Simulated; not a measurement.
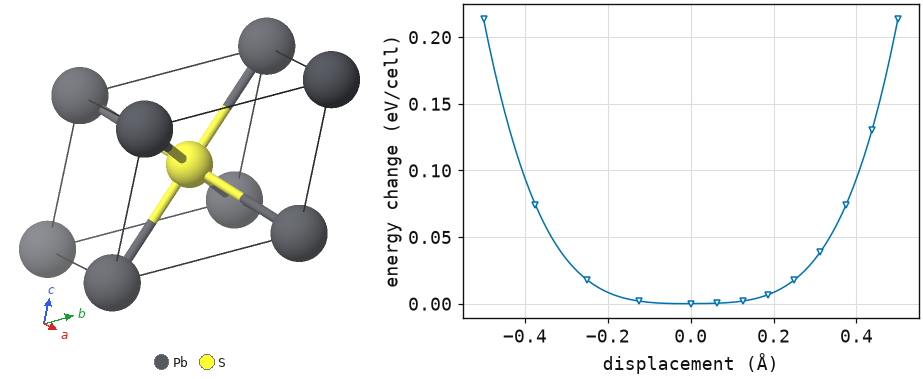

The picture above shows the energy change against displacement for PbS, space group Fm-3m (No. 225). The cell is drawn beside the plot.

Structure:
```xyz
2
Lattice="0.0000 2.9650 2.9650 2.9650 0.0000 2.9650 2.9650 2.9650 0.0000" Properties=species:S:1:pos:R:3 pbc="T T T"
Pb    0.0000    0.0000    0.0000
S     2.9650    2.9650    2.9650
```

Method: all atoms of one element of a crystal moved along a line, all else fixed, by plane-wave density functional theory with PAW datasets, free energies less that of the undisturbed cell, pressure positive in compression; scalar-relativistic. Level: LDA, no spin polarisation.

- wave cutoff: 420 eV
- k mesh: 10×10×10
- occupations: Gaussian
- smearing width: 0.03 eV
- k shift: (0, 0, 0) (mesh steps)
- start: as given
- moved element: S
- direction: (0, 0, 1) (Cartesian unit vector)

The points at displacement −0.375, −0.125, 0.25 and 0.5 follow from computed ones by symmetry.

From this curve and the settings, what does the calculation give for the force along the direction (sum over moved atoms), pressure and gap on the k mesh at the same points?

The force along the direction (sum over moved atoms) falls from 1.60 eV/Å at displacement −0.5000 Å to −1.60 eV/Å at 0.5000 Å, and changes sign near 0.00 Å. The pressure goes from 2.085 GPa at displacement −0.5000 Å to 2.085 GPa at 0.5000 Å, not monotonically, with a low of −2.539 GPa at 0.0000 Å, and changes sign near −0.38 Å and 0.39 Å. The gap on the k mesh stays open and runs from 1.424 eV at displacement −0.5000 Å to 1.424 eV at 0.5000 Å, with its least value, 0.227 eV, at 0.0000 Å.

| displacement (Å) | force along the direction (sum over moved atoms) (eV/Å) | pressure (GPa) | gap on the k mesh (eV) |
| --- | --- | --- | --- |
| −0.5000 | 1.60 | 2.085 | 1.424 |
| −0.3750 | 0.72 | −0.171 | 1.158 |
| −0.2500 | 0.24 | −1.566 | 0.786 |
| −0.1250 | 0.05 | −2.318 | 0.437 |
| 0.0000 | 0.00 | −2.539 | 0.227 |
| 0.0625 | −0.01 | −2.489 | 0.293 |
| 0.1250 | −0.05 | −2.318 | 0.437 |
| 0.1875 | −0.12 | −2.013 | 0.607 |
| 0.2500 | −0.24 | −1.566 | 0.786 |
| 0.3125 | −0.44 | −0.959 | 0.971 |
| 0.3750 | −0.72 | −0.171 | 1.158 |
| 0.4375 | −1.10 | 0.830 | 1.315 |
| 0.5000 | −1.60 | 2.085 | 1.424 |

Note: reference crystal is not relaxed.

Time and hardware: 9 of the runs behind this (LDA single point; inputs of 2 atoms) took 1.8 to 7 s of wall time each (median 6.7 s), on one thread (processor not recorded). The program was a development build.
